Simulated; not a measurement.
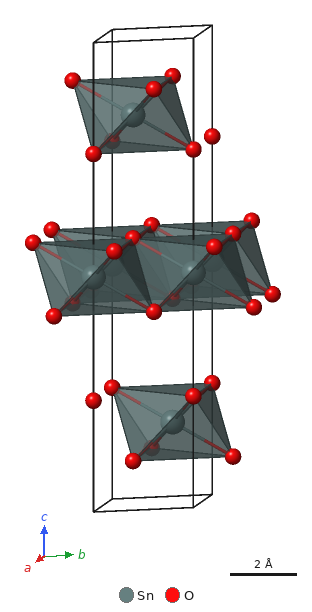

The starting point is a symmetric starting cell of SnO$_{2}$. The picture is a polyhedral view of the conventional cell (3 times the calculation's cell), seen slightly off an axis. Lengths and directions refer to the drawn axes.

Computed with DFT PBE, scalar-relativistic, plane waves, PAW. Settings: plane-wave cutoff 420 eV; k-point mesh 12 × 12 × 12; occupations gaussian; smearing width 0.02 eV; no spin polarisation.

The variant: The cell is strained by −1.2 % along c and +7.8 % across it (volume +14.7 %) and the O atoms are displaced by 0.12 Å relative to the cell: O3 0.12 Å along +c. No relaxation follows. The starting cell wasn't computed here and needn't be at equilibrium, so the pressure needn't be due to the change alone.

Input file:
```yaml
crystal:
  lattice:
    - [1.7426118397, 1.0060974148, 4.7411612478]
    - [-1.7426118397, 1.0060974148, 4.7411612478]
    - [0.0, -2.0121948295, 4.7411612478]
  atoms:
    - { symbol: Sn, position: [0.5, 0.5, 0.5] }
    - { symbol: O, position: [0.2286658772, 0.2286658772, 0.2286658772] }
    - { symbol: O, position: [0.7713341228, 0.7713341228, 0.7713341228] }
basis:
  ecutwfc: 420
kpoints:
  mp_grid: { grid: [12, 12, 12] }
hamiltonian:
  xc: pbe
scf:
  occupations: { method: gaussian, width: 0.02 }
output:
  forces: true
  stress: true
  eigenvalues: true
  populations: true
```

Run as
```bash
dft run input.yaml --threads 1 --pin off --max-ram 1331MiB --backend cpu --events-out ev --progress --plain --runs-dir out
```

> What is the effect?

The pressure is −11.9 GPa (not all of it need come from the change, since the unchanged cell can be under pressure at this level too). The principal stresses (compression positive) are −0.1 GPa along c and −17.8 GPa across it. The largest forces, 0.2 eV/Å, act on O2 and O3; on O2 it points along +c. The forces point straight back along the displacements (cosine −1.00). Some distances before and after: O–Sn 2.125 → 2.197 Å. The space group stays R-3m (No. 166).

Drawn alike, the variant:

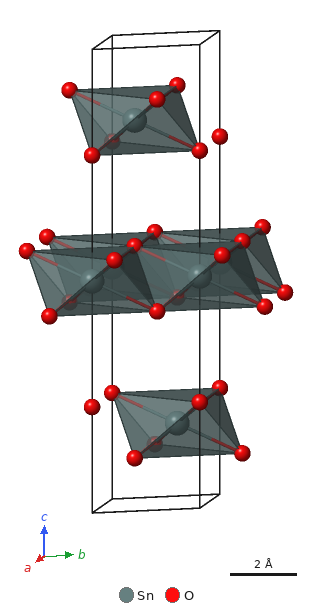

The PBE single point behind this (3 atoms in its input) took 21 s (wall time) on one thread (processor not recorded). The program was a development build.
